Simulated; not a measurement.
System GeSe (space group Pnma, No. 62); source of the atomic positions: the end point of a relaxation with DFT PBE+D3(BJ), scalar-relativistic, plane waves, PAW.

```cif
data_structure
_symmetry_space_group_name_H-M 'Pnma'
_symmetry_Int_Tables_number 62
_cell_length_a 10.9624
_cell_length_b 3.8767
_cell_length_c 4.4288
_cell_angle_alpha 90.000
_cell_angle_beta 90.000
_cell_angle_gamma 90.000
_cell_volume 188.22
loop_
_atom_site_label
_atom_site_type_symbol
_atom_site_symmetry_multiplicity
_atom_site_Wyckoff_symbol
_atom_site_fract_x
_atom_site_fract_y
_atom_site_fract_z
_atom_site_occupancy
Ge1 Ge 4 c 0.37675 0.75000 0.61418 1
Se1 Se 4 c 0.14537 0.75000 0.50219 1
```

Describe how the polyhedra about Ge are linked (bonds: Ge–Se below 2.9 Å).

Ge: GeSe3 trigonal pyramid, sharing corners with six neighbours.

They form layers of corner-sharing trigonal pyramids parallel to (100).

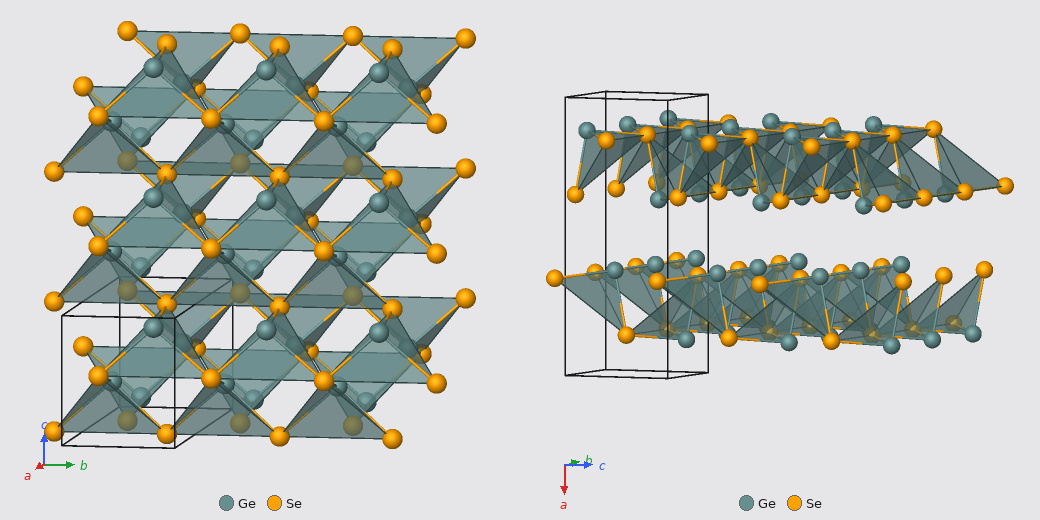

Polyhedra are drawn about Ge (bonds: Ge–Se below 2.9 Å); other atoms are plain spheres. Two views of the same piece.

Timing: a run of the PBE+D3(BJ) cell relaxation behind this (8 atoms in its input) took 4.3 min on 2 threads of AMD EPYC 7R43 (Zen 3), with a peak memory of 0.92 GiB. Command: `dft run input.yaml --threads 2 --pin off --max-ram 5120MiB --backend cpu --events-out ev --progress --plain --runs-dir out`. The host was shared, and the program was a development build.
